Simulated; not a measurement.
# Single-point calculation of Zr16HS32 (charge −1) (part 2 of 2)

Zr16HS32 (defect cell, 49 atoms in the cell, total charge −1); DFT, PBE, plane waves, PAW, no spin polarisation; cutoff 420 eV, 2×2×2 k-mesh, Gaussian smearing of 0.01 eV. The structure derives from a Materials Project entry. Some settings of this run were made unusual or wrong on purpose.

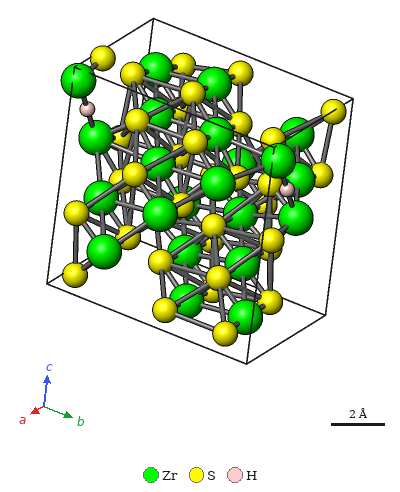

*The input geometry (ball-and-stick view of the cell of the calculation, seen slightly off an axis).*

Output, continued:
```
  k-point 0: bands = ["-25.5525", "-25.5523", "-25.4266", "-25.4215", "-24.7057", "-24.7054", "-24.6131", "-24.6105", "-24.5015", "-24.5014", "-24.3830", "-24.3756", "-24.1861", "-24.1852", "-24.0768", "-24.0459", "-8.3371", "-8.3358", "-8.1818", "-8.1786", "-7.9780", "-7.9753", "-7.7132", "-7.7023", "-7.6792", "-7.6752", "-7.3543", "-7.3469", "-6.0034", "-5.9939", "-5.8108", "-5.7452", "-5.5537", "-5.5531", "-5.2800", "-5.2720", "-4.9623", "-4.9494", "-4.8126", "-4.7451",
      "-4.6760", "-4.6708", "-4.6572", "-4.5738", "-4.3090", "-4.3079", "-4.2799", "-4.2747", "-4.2440", "-4.2359", "-4.1893", "-4.1833", "-4.0615", "-4.0575", "-3.8393", "-3.6584", "-3.6476", "-3.5753", "-3.5520", "-3.5102", "-2.7870", "-2.7864", "-2.6197", "-2.6195", "8.1199", "8.1777", "8.4016", "8.4163", "8.4879", "8.5159", "8.5621", "8.5678", "8.8624", "8.9637", "8.9750", "9.1481", "9.1500", "9.2539", "9.3157", "9.4912",
      "10.6436", "11.1144", "11.5500", "11.7345", "11.8832", "11.9915", "12.1923", "12.2701", "12.3301", "12.3992", "12.5590", "12.6737", "12.7796", "12.8889", "13.0339", "13.0625", "13.3276", "13.6767", "13.8109", "13.9795", "14.0754", "14.1397", "14.1871", "14.3685", "14.3832", "14.4947", "14.5851", "14.6880", "14.7137", "14.8384", "14.8690", "15.0117", "15.0401", "15.2950", "15.3621", "15.5700", "15.6125", "15.6773", "15.9411", "16.1374",
      "16.2560", "16.3050", "16.3426", "16.3640", "16.7258", "16.9065", "16.9458", "16.9844", "17.0118", "17.3465", "17.4084", "17.5825", "17.6193", "17.9641", "17.9681", "18.3203", "18.3747", "18.4571", "18.5362", "18.8020", "18.9777", "19.1454", "19.2077", "19.3683", "19.4284", "19.7833", "19.8305", "19.8775", "20.0115", "20.0746", "20.3568", "20.5018", "20.6059", "20.7544", "20.7759", "20.8609", "21.1258", "21.1649", "21.3048", "21.3490",
      "21.4190", "21.4695", "21.5038", "21.7020", "21.7427", "21.7801", "22.0234", "22.0348", "22.0517", "22.1925", "22.2660", "22.4546", "22.5407", "22.7256", "22.8072", "22.8418", "22.9777", "23.1025", "23.3298", "23.5202", "23.6215", "23.6776", "23.8618", "23.9713", "24.1682", "24.3755", "24.4060", "24.5045", "24.5130", "24.5647", "24.6229", "25.0116", "25.2343", "25.4071", "25.5379", "25.8402", "25.8911", "25.9636", "26.0817", "26.1811",
      "26.3391", "26.4700", "26.6307", "26.6598", "26.6773", "26.8801", "27.0138", "27.0556", "27.2280", "27.4653", "27.4723", "27.4950", "27.5687", "27.6819", "27.9752", "28.0057", "28.3431", "28.3572", "28.5037", "28.5431", "28.7438", "28.8079", "28.9623", "29.0481"]
  k-point 1: bands = ["-25.6496", "-25.6188", "-25.1916", "-25.1400", "-25.0676", "-25.0531", "-24.5474", "-24.5377", "-24.3426", "-24.3251", "-24.3217", "-24.3190", "-24.2802", "-24.2576", "-24.1151", "-24.0758", "-8.4805", "-8.3724", "-8.3577", "-8.2951", "-8.1313", "-7.9819", "-7.7944", "-7.6956", "-7.6896", "-7.5878", "-6.3197", "-6.1599", "-6.0156", "-5.9054", "-5.8720", "-5.8665", "-5.6815", "-5.6543", "-5.5441", "-5.5360", "-5.3466", "-5.2957", "-5.2677", "-5.1625",
      "-4.7602", "-4.7452", "-4.6523", "-4.4690", "-4.4449", "-4.4229", "-4.3393", "-4.3209", "-4.3064", "-4.3009", "-4.2829", "-4.2502", "-4.2148", "-3.8916", "-3.5885", "-3.5461", "-3.3940", "-3.2880", "-3.0994", "-3.0437", "-3.0186", "-2.9816", "-2.4936", "-2.4707", "7.7436", "7.9895", "8.0130", "8.1455", "8.1814", "8.3334", "8.4905", "8.8243", "9.0524", "9.0979", "9.4267", "9.4983", "9.5165", "9.5436", "9.6887", "9.8794",
      "10.5577", "11.0111", "11.0326", "11.3095", "11.5518", "11.5906", "11.9802", "12.0348", "12.1493", "12.3903", "12.4924", "12.7002", "12.7029", "12.9826", "13.2407", "13.3484", "13.4793", "13.5767", "13.6335", "13.6613", "13.8579", "14.0564", "14.1141", "14.3394", "14.3663", "14.3977", "14.6237", "14.6615", "14.7344", "14.7694", "15.2603", "15.3794", "15.5642", "15.6430", "15.6819", "15.8231", "15.8839", "15.8996", "16.2211", "16.2419",
      "16.4319", "16.4415", "16.5611", "16.7120", "16.8227", "16.9882", "17.0148", "17.2208", "17.3221", "17.3615", "17.5414", "17.6009", "17.6824", "17.8195", "17.9136", "18.0561", "18.2153", "18.4108", "18.6685", "18.7007", "18.7225", "18.9487", "19.0713", "19.2122", "19.4519", "19.5180", "19.5475", "19.5963", "19.7413", "19.9288", "20.0485", "20.1710", "20.2624", "20.4830", "20.5055", "20.6157", "20.6718", "20.8319", "21.0794", "21.1701",
      "21.2583", "21.2921", "21.4428", "21.6245", "21.7101", "21.9159", "22.2350", "22.2589", "22.2859", "22.3890", "22.4009", "22.5199", "22.6592", "22.8494", "22.8838", "23.1021", "23.1727", "23.3040", "23.4279", "23.6935", "23.6943", "23.9129", "23.9679", "24.0092", "24.1266", "24.2378", "24.2954", "24.5329", "24.6708", "24.7608", "24.7975", "24.8905", "25.1630", "25.2165", "25.2993", "25.3226", "25.3632", "26.0281", "26.0533", "26.0642",
      "26.0823", "26.2129", "26.5214", "26.8181", "26.8547", "26.9046", "27.0441", "27.1479", "27.2732", "27.4145", "27.5087", "27.6762", "27.8624", "28.0000", "28.0431", "28.1714", "28.2830", "28.3279", "28.5754", "28.7158", "28.8862", "29.0026", "29.1205", "29.2493"]
  k-point 2: bands = ["-25.8240", "-25.3274", "-25.2759", "-25.1557", "-25.0054", "-24.7751", "-24.7563", "-24.7359", "-24.6139", "-24.3326", "-24.3110", "-24.2570", "-24.2493", "-24.1168", "-24.1086", "-23.9953", "-8.8128", "-8.7785", "-8.7351", "-7.9590", "-7.8429", "-7.7609", "-7.6840", "-7.3667", "-7.0902", "-6.9512", "-6.8966", "-6.4905", "-6.3800", "-6.1946", "-6.0279", "-5.8294", "-5.6993", "-5.6322", "-5.5995", "-5.5772", "-5.3294", "-5.2932", "-5.1228", "-5.1103",
      "-4.9870", "-4.9225", "-4.8805", "-4.6750", "-4.3128", "-4.3076", "-4.2665", "-4.2489", "-4.1185", "-4.0834", "-3.9924", "-3.9386", "-3.9013", "-3.8853", "-3.7692", "-3.7399", "-3.6888", "-3.6511", "-3.1376", "-3.1171", "-3.0814", "-2.9306", "-2.2433", "-2.2319", "7.2794", "7.3230", "7.4861", "7.9149", "8.5680", "9.0642", "9.1310", "9.1586", "9.3244", "9.3414", "9.3708", "9.4933", "9.7052", "9.7420", "9.8421", "9.9815",
      "10.4421", "10.5467", "11.3017", "11.3157", "11.3212", "11.3962", "11.5807", "11.8108", "11.9574", "12.0132", "12.2216", "12.4127", "12.4443", "12.5280", "12.5858", "12.6469", "13.3187", "13.9821", "14.0765", "14.1314", "14.3535", "14.4011", "14.6052", "14.8054", "14.8124", "14.8937", "14.9401", "15.0709", "15.1378", "15.2370", "15.3134", "15.4304", "15.5423", "15.6131", "15.7206", "15.7711", "15.7739", "15.9096", "15.9471", "16.0429",
      "16.3389", "16.4249", "16.5409", "16.7201", "16.7953", "16.9607", "17.1314", "17.1355", "17.2829", "17.2859", "17.5074", "17.5808", "17.6041", "17.8538", "18.0359", "18.0441", "18.2383", "18.3520", "18.3978", "18.4877", "18.7200", "18.8354", "19.0219", "19.1662", "19.2970", "19.3170", "19.5575", "19.5825", "19.7521", "19.8531", "19.9900", "20.0220", "20.1426", "20.2722", "20.3027", "20.4389", "20.5851", "20.6252", "20.7116", "20.8638",
      "20.9187", "21.0157", "21.1672", "21.3858", "21.4811", "21.6200", "21.6267", "22.0051", "22.0133", "22.3025", "22.4308", "22.5063", "22.8631", "23.0878", "23.1188", "23.3218", "23.3577", "23.4424", "23.7225", "23.8771", "23.9340", "24.1200", "24.1586", "24.3027", "24.3310", "24.3554", "24.5995", "24.9010", "25.0930", "25.1459", "25.2294", "25.3682", "25.4763", "25.6620", "25.8207", "25.8988", "25.9174", "25.9587", "26.0555", "26.0939",
      "26.1804", "26.2340", "26.2961", "26.5603", "26.7284", "26.8345", "26.9982", "27.0914", "27.2492", "27.3710", "27.3952", "27.5392", "27.6168", "27.9794", "27.9939", "28.1861", "28.3449", "28.5363", "28.5558", "28.7199", "28.8043", "28.8306", "28.8922", "29.1538"]
  k-point 3: bands = ["-25.6824", "-25.6793", "-25.0441", "-25.0432", "-24.9720", "-24.9679", "-24.7447", "-24.7408", "-24.4286", "-24.4281", "-24.3700", "-24.3628", "-24.1793", "-24.1718", "-24.0250", "-24.0008", "-8.5761", "-8.5693", "-8.3346", "-8.3295", "-8.2277", "-8.2231", "-7.5097", "-7.4988", "-6.8598", "-6.8418", "-6.8171", "-6.8156", "-6.3937", "-6.3557", "-6.0846", "-6.0482", "-5.9861", "-5.9786", "-5.3754", "-5.3347", "-5.2234", "-5.1735", "-4.9815", "-4.9304",
      "-4.6440", "-4.6080", "-4.5245", "-4.4976", "-4.4466", "-4.3650", "-4.1911", "-4.1436", "-4.1189", "-4.0829", "-4.0494", "-3.8783", "-3.8572", "-3.8033", "-3.7944", "-3.7717", "-3.5702", "-3.5548", "-3.4779", "-3.4742", "-3.1299", "-3.0770", "-2.4405", "-2.4313", "7.7226", "7.7314", "7.9422", "7.9752", "8.0737", "8.0913", "8.2629", "9.0998", "9.1477", "9.6516", "9.7168", "9.7174", "9.9832", "9.9949", "10.1868", "10.3306",
      "10.4599", "10.7773", "10.8093", "10.9499", "11.0468", "11.2066", "11.3113", "11.8788", "12.1416", "12.3238", "12.4495", "12.4864", "12.6640", "12.8477", "12.9446", "13.1614", "13.6749", "13.7676", "13.8197", "13.9166", "14.1158", "14.1166", "14.3043", "14.4186", "14.6372", "14.7179", "14.8295", "14.8845", "15.0915", "15.1430", "15.3651", "15.4151", "15.5548", "15.6947", "15.7385", "15.8295", "15.9605", "15.9771", "16.1136", "16.1668",
      "16.2299", "16.3747", "16.4330", "16.4814", "16.5430", "16.5921", "16.7187", "16.9398", "17.1875", "17.4878", "17.5953", "17.6216", "17.8430", "17.8762", "17.8839", "18.0208", "18.0580", "18.1193", "18.2782", "18.3083", "18.6303", "18.6511", "18.7296", "18.9985", "19.0833", "19.1241", "19.2877", "19.6614", "19.9145", "20.0686", "20.1689", "20.2071", "20.2914", "20.3881", "20.4658", "20.6636", "20.7957", "20.8760", "21.0810", "21.2106",
      "21.3435", "21.5953", "21.6337", "21.7187", "21.8951", "21.9148", "22.0967", "22.1847", "22.3265", "22.3533", "22.6205", "22.7109", "22.8669", "23.0461", "23.1670", "23.1732", "23.3406", "23.4968", "23.5671", "23.7221", "23.9261", "24.0769", "24.1647", "24.2982", "24.4417", "24.4879", "24.6352", "24.8030", "24.8370", "24.9746", "25.1171", "25.2960", "25.3011", "25.4242", "25.5253", "25.7386", "25.7524", "25.9252", "26.1513", "26.2482",
      "26.2863", "26.3219", "26.3685", "26.5888", "26.6309", "26.6820", "26.8692", "27.0289", "27.2038", "27.2204", "27.3834", "27.4087", "27.5991", "27.7866", "27.8502", "27.8847", "27.9709", "28.2032", "28.2467", "28.5500", "28.6692", "28.7497", "28.7561", "28.9048"]
```

What the run reported:

```json
{"quantity": "outcome", "value": "converged"}
{"quantity": "electrons treated", "value": "386"}
{"quantity": "free energy", "value": "−95213.0771 eV"}
{"quantity": "Fermi energy", "value": "25.313 eV"}
{"quantity": "gap on the k-point mesh", "value": "none (metallic)"}
{"quantity": "largest force (length of the vector)", "value": "37.911 eV/Å"}
{"quantity": "hardware", "value": "4 threads of Intel Xeon @ 2.90GHz (Ice Lake), 16 GiB of memory available, shared host"}
{"quantity": "wall time", "value": "11 s (CPU time 40 s)"}
{"quantity": "peak memory", "value": "2.4 GiB"}
```

This input holds a deliberate fault: a lattice far too small (`crystal.lattice`). The atoms are squeezed together and the pressure is enormous. The run converged all the same; its numbers are those of the faulty input and shouldn't be used.
